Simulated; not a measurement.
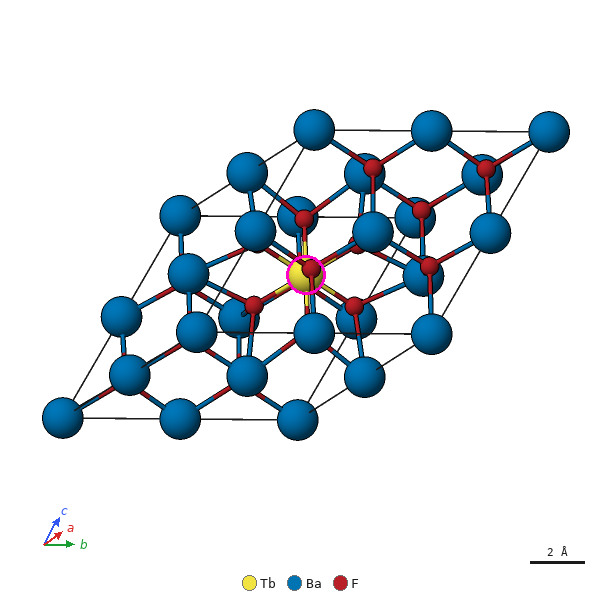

View from a general direction, drawn as a ball-and-stick model. The frame is the supercell; atoms at its boundary are shown with their periodic copies. The host is BaF$_{2}$, in a cell of 24 sites, and the cell carries a charge of +2. A ring marks the defect's site.

Question: What kind of defect was put in?

Answer: Terbium on a barium site (a substitutional impurity). It is bonded to eight F in a cubic arrangement at about 2.3 Å.

The atoms were relaxed in the host's cell with DFT PBE+U, scalar-relativistic, plane waves, PAW.

Timing: the PBE+U relaxation behind this (24 atoms in its input) took 81 s of wall time on 8 threads of Arm Neoverse V1, with a peak memory of 2.5 GiB. The machine was shared with other jobs. The program was a development build.
